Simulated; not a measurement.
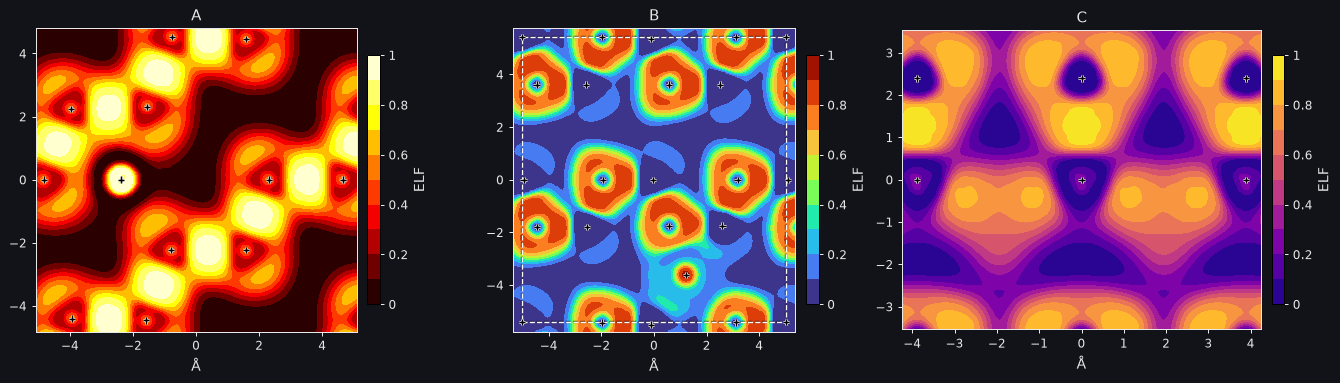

The ELF of 3 systems, each on a plane through atoms (crosses mark nuclei in the plane).

All numbers below come from DFT PBE, scalar-relativistic, plane waves, PAW.

System 1: Al$_{16}$CuN$_{16}$ (cell charge +1, with a compensating background) (cell with a defect), the (110) plane of the calculation cell. Computed without spin polarisation.

```cif
data_structure
_symmetry_space_group_name_H-M 'P 1'
_symmetry_Int_Tables_number 1
_cell_length_a 6.2604
_cell_length_b 6.2604
_cell_length_c 10.0361
_cell_angle_alpha 90.000
_cell_angle_beta 90.000
_cell_angle_gamma 120.000
_cell_volume 340.64
loop_
_atom_site_label
_atom_site_type_symbol
_atom_site_fract_x
_atom_site_fract_y
_atom_site_fract_z
_atom_site_occupancy
Al1 Al 0.33331 0.16714 0.25272 1
Al2 Al 0.34925 0.17511 0.74153 1
Al3 Al 0.83324 0.16712 0.25272 1
Al4 Al 0.82525 0.17510 0.74150 1
Al5 Al 0.33324 0.66711 0.25875 1
Al6 Al 0.33324 0.66713 0.74758 1
Al7 Al 0.83320 0.66703 0.25272 1
Al8 Al 0.82524 0.65109 0.74154 1
Al9 Al 0.17234 0.34526 0.01174 1
Al10 Al 0.16676 0.33414 0.49915 1
Al11 Al 0.66659 0.33376 0.00213 1
Al12 Al 0.66658 0.33377 0.49469 1
Al13 Al 0.17229 0.82807 0.01172 1
Al14 Al 0.16673 0.83362 0.49915 1
Al15 Al 0.65511 0.82802 0.01174 1
Al16 Al 0.66623 0.83360 0.49915 1
N1 N 0.33456 0.16778 0.06168 1
N2 N 0.33512 0.16806 0.55608 1
N3 N 0.83262 0.16775 0.06168 1
N4 N 0.83232 0.16804 0.55607 1
N5 N 0.33324 0.66713 0.06894 1
N6 N 0.33324 0.66712 0.55838 1
N7 N 0.83258 0.66578 0.06169 1
N8 N 0.83229 0.66522 0.55608 1
N9 N 0.16605 0.33270 0.31001 1
N10 N 0.17102 0.34260 0.80901 1
N11 N 0.66659 0.33375 0.30769 1
N12 N 0.66659 0.33375 0.81054 1
N13 N 0.16603 0.83432 0.31001 1
N14 N 0.17095 0.82939 0.80905 1
N15 N 0.66766 0.83430 0.31001 1
N16 N 0.65777 0.82933 0.80902 1
Cu1 Cu 0.99987 0.00050 0.87293 1
```

System 2: AlP, the (010) plane of the conventional cell. Space group P6₃mc; a structure from a database of computed crystals, not necessarily the ambient phase.

```yaml
crystal:
  lattice:
    - [3.88762, 0.00000, 0.00000]
    - [-1.94381, 3.36678, 0.00000]
    - [0.00000, 0.00000, 6.38084]
  atoms:
    - { symbol: Al, position: [0.33333, 0.66667, 0.00005] }
    - { symbol: Al, position: [0.66667, 0.33333, 0.50005] }
    - { symbol: P, position: [0.33333, 0.66667, 0.37495] }
    - { symbol: P, position: [0.66667, 0.33333, 0.87495] }
```

System 3: LiSi$_{32}$ (cell with a defect), the (101̄) plane of the calculation cell. Spin-polarised.

```xyz
33
Lattice="-5.4701 5.4701 -5.4701 5.4701 5.4701 5.4701 5.4701 -5.4701 -5.4701" Properties=species:S:1:pos:R:3 pbc="T T T"
Si    4.0945   -1.3697   -4.0972
Si    1.3190    4.1517   -6.7878
Si    1.3704    1.3722   -4.0931
Si    4.0985    4.1004   -4.0932
Si    4.0986    1.3722   -1.3730
Si    6.8404    4.0964   -1.3689
Si    1.3745    6.8424   -4.0972
Si   -1.3716    4.0962   -4.0972
Si    1.3703    4.1004   -1.3729
Si    4.0945    6.8423   -1.3690
Si    1.3193    1.3212   -9.6183
Si    4.1496    4.1514    1.3218
Si   -4.0958    4.1005   -6.8390
Si    4.1497    1.3210   -6.7881
Si    6.8405    1.3763   -4.0972
Si    4.0986   -4.0939   -6.8391
Si    2.7344    0.0012   -2.7331
Si   -0.0357    5.5064   -5.4330
Si   -0.0005    2.7363   -2.7331
Si    2.7344    5.4712   -2.7331
Si    2.7344    2.7363   -0.0103
Si    0.0343    0.0362   -5.5030
Si    0.0117    8.2064   -2.7330
Si    2.7345   -0.0110   -8.2032
Si    5.5044   -0.0337   -5.4331
Si   -2.7356    2.7363   -5.4682
Si   -0.0129    2.7364   -8.2032
Si    8.2045    0.0135   -2.7330
Si    5.4346    5.4365   -5.5029
Si    2.7344    2.7363   -5.4559
Si    5.4695    2.7363   -2.7331
Si    2.7345   -2.7338   -5.4682
Li    2.7342    2.7367   -8.2025
```

**Match each panel to its system.**

Panel A is system 3, LiSi$_{32}$: the plane holds Si and Li. Si–Si (2.36 Å): the ELF peaks at about 0.95 between the atoms. Panel B is system 1, Al$_{16}$CuN$_{16}$: the plane holds Al, N and Cu. Al–N (1.86 Å): the ELF peaks at about 0.85 between the atoms. Panel C is system 2, AlP: the plane holds Al and P. Al–P (2.39 Å): the ELF peaks at about 0.95 between the atoms: a shared electron pair.

Wall-clock times: PBE cell relaxation (4 atoms), 10 s on 2 threads; PBE relaxation (2 runs, 33 atoms), 62 s to 1.9 min each on 4 threads. They ran on Arm Neoverse N1 or Arm Neoverse V1. Launch command of the longest: `dft run input.yaml --threads 4 --pin off --max-ram 8192MiB --backend cpu --events-out ev --progress --plain --runs-dir out`. The times give a sense of scale, and aren't a controlled comparison. The hosts were shared, so the times are rough. The program was a development build.
